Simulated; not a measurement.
# Mending a single-point calculation on TaN

System: TaN (slab, 28 atoms in the cell).
Method of run A: DFT, PBEsol, plane waves, PAW.

The structure derives from an entry of the Crystallography Open Database. Text and figures count atoms from 1; the logs count them from 0 in places.

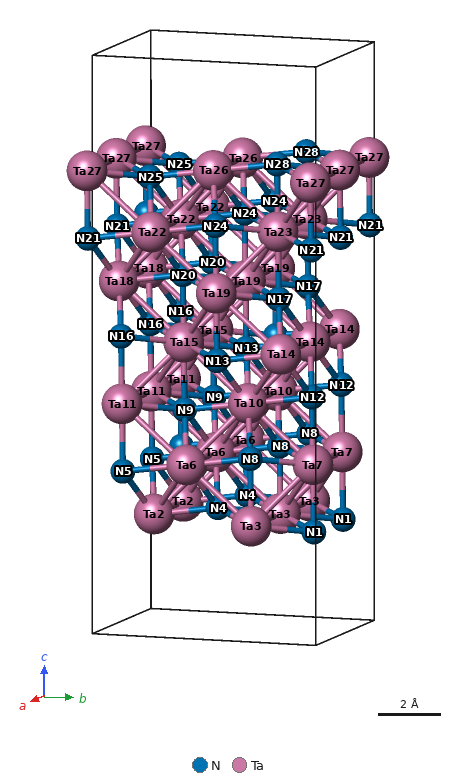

**Figure 1.** The structure as given in the input (ball-and-stick view of the 2 × 1 repeat of the cell, with the vacuum cut short, seen slightly off an axis; atoms are numbered from 1 in the order of the input). An atom can appear more than once, as a periodic image.

Input, run A:
```yaml
crystal:
  lattice:
    - [2.889465742, 0.0, 0.0]
    - [0.0, 7.7068777266, 0.0]
    - [0.0, 0.0, 27.0519868579]
  atoms:
    - { symbol: "N", position: [0.5, 0.9257066405, 0.2772439614] }
    - { symbol: Ta, position: [0.5, 0.2108479686, 0.2889679634] }
    - { symbol: Ta, position: [0.0, 0.7108479686, 0.2889679634] }
    - { symbol: "N", position: [0.5, 0.4959892966, 0.3006919655] }
    - { symbol: "N", position: [0.0, 0.136554609, 0.3475879736] }
    - { symbol: Ta, position: [0.0, 0.4216959371, 0.3593119756] }
    - { symbol: Ta, position: [0.5, 0.9216959371, 0.3593119756] }
    - { symbol: "N", position: [0.0, 0.7068372652, 0.3710359776] }
    - { symbol: "N", position: [0.5, 0.3474025776, 0.4179319858] }
    - { symbol: Ta, position: [0.5, 0.6325439057, 0.4296559878] }
    - { symbol: Ta, position: [0.0, 0.1325439057, 0.4296559878] }
    - { symbol: "N", position: [0.5, 0.9176852338, 0.4413799898] }
    - { symbol: "N", position: [0.0, 0.5582505461, 0.488275998] }
    - { symbol: Ta, position: [0.0, 0.8433918742, 0.5] }
    - { symbol: Ta, position: [0.5, 0.3433918742, 0.5] }
    - { symbol: "N", position: [0.0, 0.1285332023, 0.511724002] }
    - { symbol: "N", position: [0.5, 0.7690985147, 0.5586200102] }
    - { symbol: Ta, position: [0.5, 0.0542398428, 0.5703440122] }
    - { symbol: Ta, position: [0.0, 0.5542398428, 0.5703440122] }
    - { symbol: "N", position: [0.5, 0.3393811709, 0.5820680142] }
    - { symbol: "N", position: [0.0, 0.9799464832, 0.6289640224] }
    - { symbol: Ta, position: [0.0, 0.2650878113, 0.6406880244] }
    - { symbol: Ta, position: [0.5, 0.7650878113, 0.6406880244] }
    - { symbol: "N", position: [0.0, 0.5502291394, 0.6524120264] }
    - { symbol: "N", position: [0.5, 0.1907944518, 0.6993080345] }
    - { symbol: Ta, position: [0.5, 0.4759357799, 0.7110320366] }
    - { symbol: Ta, position: [0.0, 0.9759357799, 0.7110320366] }
    - { symbol: "N", position: [0.5, 0.761077108, 0.7227560386] }
basis:
  ecutwfc: 420
kpoints:
  mp_grid: { grid: [12, 5, 1] }
hamiltonian:
  xc: pbesol
scf:
  occupations: { method: gaussian, width: 0.1 }
  convergence: { dr2_threshold: 0.0 }
  max_iter: 60
output:
  forces: true
  eigenvalues: true
  stress: true
efield:
  axis: 3
  dipole_correction: true
  ramp_width: 0.04
```

Command:
```bash
dft run input.yaml --threads 4 --pin off --max-ram 10240MiB --backend cpu --events-out ev --progress --plain --runs-dir out
```

Hardware: 4 threads of Arm Neoverse V1, 24 GiB of memory available, shared host.

Output (run A):
```
Error: invalid value for `scf.convergence.dr2_threshold`: must be finite and > 0; got 0 eV
```

Q: Diagnose this run and give a change of the input that cures it.

A: This input holds a deliberate fault: a threshold that can't be met (`scf.convergence.dr2_threshold`). The program refused the input: “invalid value for `scf.convergence.dr2_threshold`: must be finite and > 0; got 0 eV”

A run of the same system that converges differs from this input as follows (lines with − go, lines with + come):
```diff
-  convergence: { dr2_threshold: 0.0 }
-  max_iter: 60
```

Output, shortened to warnings, some set-up lines, iterations and results (run B):
```
Basis set: ecut = 420 eV, 11763 PW (Γ), exchange–correlation on 40×108×384 points (8 copies of the dense FFT grid, shifted against one another)
Symmetry: 2 space group operations
k-points: 21 of 60 (time reversal used)
Initial density: superposition of atomic densities (neutral atoms: chi_scale 0, normalization atom), corrected by the library's trained network
[...]
SCF iter   1: F=—  HF=-142612.581651 eV  |F-HF|=—  |Δ(HF+E_count)|=         —  Δρ=1.38e-2  dr2=9.63e0  ethr=1.77e-3  p=-0.000 e·Å  D=-8.92e-12 V/Å  ΔV_dip=0.00 eV  …
SCF iter   2: F=—  HF=-142612.389207 eV  |F-HF|=—  |Δ(HF+E_count)|=   1.92e-1  Δρ=1.27e-2  dr2=1.99e0  ethr=1.77e-3  p=-0.000 e·Å  D=-2.95e-5 V/Å  ΔV_dip=0.00 eV  …
SCF iter   3: F=—  HF=-142612.159288 eV  |F-HF|=—  |Δ(HF+E_count)|=   2.30e-1  Δρ=3.26e-3  dr2=8.54e-2  ethr=7.88e-4  p=-0.000 e·Å  D=-1.23e-5 V/Å  ΔV_dip=0.00 eV  …
SCF iter   4: F=—  HF=-142612.142436 eV  |F-HF|=—  |Δ(HF+E_count)|=   1.69e-2  Δρ=4.75e-4  dr2=2.19e-3  ethr=3.39e-5  p=-0.000 e·Å  D=-8.44e-6 V/Å  ΔV_dip=0.00 eV  …
SCF iter   5: F=—  HF=-142612.142657 eV  |F-HF|=—  |Δ(HF+E_count)|=   2.21e-4  Δρ=1.94e-4  dr2=2.40e-4  ethr=8.70e-7  p=-0.000 e·Å  D=-3.54e-6 V/Å  ΔV_dip=0.00 eV  …
SCF iter   6: F=—  HF=-142612.142769 eV  |F-HF|=—  |Δ(HF+E_count)|=   1.12e-4  Δρ=9.10e-5  dr2=5.15e-5  ethr=9.54e-8  p=-0.000 e·Å  D=-1.40e-6 V/Å  ΔV_dip=0.00 eV  …
SCF iter   7: F=—  HF=-142612.143570 eV  |F-HF|=—  |Δ(HF+E_count)|=   8.02e-4  Δρ=3.87e-5  dr2=8.50e-6  ethr=2.04e-8  p=-0.000 e·Å  D=-2.18e-7 V/Å  ΔV_dip=0.00 eV  …
SCF iter   8: F=—  HF=-142612.143575 eV  |F-HF|=—  |Δ(HF+E_count)|=   4.18e-6  Δρ=1.55e-5  dr2=1.50e-6  ethr=3.37e-9  p=0.000 e·Å  D=2.13e-7 V/Å  ΔV_dip=-0.00 eV  …
SCF iter   9: F=—  HF=-142612.143575 eV  |F-HF|=—  |Δ(HF+E_count)|=   7.63e-7  Δρ=5.73e-6  dr2=2.01e-7  ethr=5.97e-10  p=0.000 e·Å  D=1.40e-7 V/Å  ΔV_dip=-0.00 eV  …
SCF iter  10: F=-142612.143576 eV  HF=-142612.143576 eV  |F-HF|=2.17e-8  |Δ(HF+E_count)|=   1.71e-7  Δρ=2.59e-6  dr2=3.99e-8  ethr=3.97e-11  p=0.000 e·Å  D=6.04e-8 V/Å  …
SCF 1 converged in 10 iterations: F = -142612.143576 eV  dr2 = 3.99e-8
SCF converged after 10 iterations
Free energy (F): -142612.143576 eV
Harris-Foulkes:  -142612.143576 eV  (|F-HF|=2.17e-8)
Internal energy: -142612.097260 eV  (E = F + TS)
E sigma→0 (E₀):  -142612.120418 eV
Entropy (-TS):   -0.046315 eV (-1.654 meV/atom)
Fermi energy:    8.066336 eV
Dipole field:    D = -0.000003 V/Å  (p = -0.000011 e·Å, saw-weighted, corrected)
Work function:   Φ+ = 3.9467 eV   Φ− = 3.9466 eV
Levels:          The Fermi level and band energies are counted from a zero that moves with the ramp; work functions are not
--- Per-component energies (eV) ---
  E_band       = -3718.959607
  E_kinetic    = 6965.809626
  E_local      = -310490.142009  (includes V_loc(G=0)·N_el)
  E_nonlocal   = 880.474670
  E_hartree    = 152368.544153
  E_xc         = -3878.246916
  E_vxc        = -3926.973084  (∫ρ·V_xc dr)
  E_paw        = -117532.235698  (= ΣΔE_a)
  E_vpaw       = -1885.277335  (= ΣTr[D̂ρ^β])
  E_aug_tail   = 0.002725  (compensation charges beyond the density's cutoff)
  E_efield     = 0.000000  (sawtooth field / dipole correction)
  E_vefield    = 0.000000  (∫n·V_field dr)
  E_ewald      = 129070.311754
  E_core_change = 3.384434  (= ΣΔE_core)
  E_smearing   = -0.046315  (= −TS)
  E_closure    = 0.000000  (closes the sum)
  Σ components = -142612.143576   (vs F -142612.143576, Δ=0.00e0)
--- Forces (eV/Å), atoms counted from 1 ---
  atom   1  N      0.00000000    -0.72468174     0.80194359
  atom   2  Ta     0.00000000    -0.97601227     0.59633123
  atom   3  Ta    -0.00000000     1.41455891     1.29641431
  atom   4  N      0.00000000    -0.14943752     0.02063279
  atom   5  N     -0.00000000     0.37253551    -0.08375060
  atom   6  Ta    -0.00000000     0.02378734    -1.15986342
  atom   7  Ta    -0.00000000    -0.36260306    -1.22769537
  atom   8  N     -0.00000000     0.21661814    -0.68685538
  atom   9  N      0.00000000    -0.01764444     0.18263363
  atom  10  Ta     0.00000000    -0.12874057     0.02069686
  atom  11  Ta    -0.00000000     0.16727260     0.01445948
  atom  12  N     -0.00000000     0.02987723     0.01185344
  atom  13  N      0.00000000    -0.04355325    -0.02634434
  atom  14  Ta    -0.00000000     0.00000390    -0.00000995
  atom  15  Ta     0.00000000    -0.00000022     0.00000019
  atom  16  N     -0.00000000     0.04355059     0.02634301
  atom  17  N      0.00000000    -0.02987416    -0.01184968
  atom  18  Ta    -0.00000000     0.12874929    -0.02069192
  atom  19  Ta     0.00000000    -0.16728140    -0.01445558
  atom  20  N     -0.00000000     0.01764127    -0.18263305
  atom  21  N      0.00000000    -0.21661755     0.68685606
  atom  22  Ta     0.00000000    -0.02379025     1.15986095
  atom  23  Ta     0.00000000     0.36260310     1.22769813
[...]
```

The two runs side by side:

| quantity | run A | run B |
| --- | --- | --- |
| outcome | refused | converged |
| free energy per atom (eV) | – | −5093.2908 |
| gap on the mesh (eV) | – | 0.00 |
| work function (eV) | – | 3.95 |
| largest force (eV/Å) | – | 1.919 |
| SCF iterations | – | 10 |
| irreducible k-points | – | 21 |
| plane waves at Γ | – | 11763 |

Notes on run B: Spin–orbit coupling is left out, which matters for Ta.
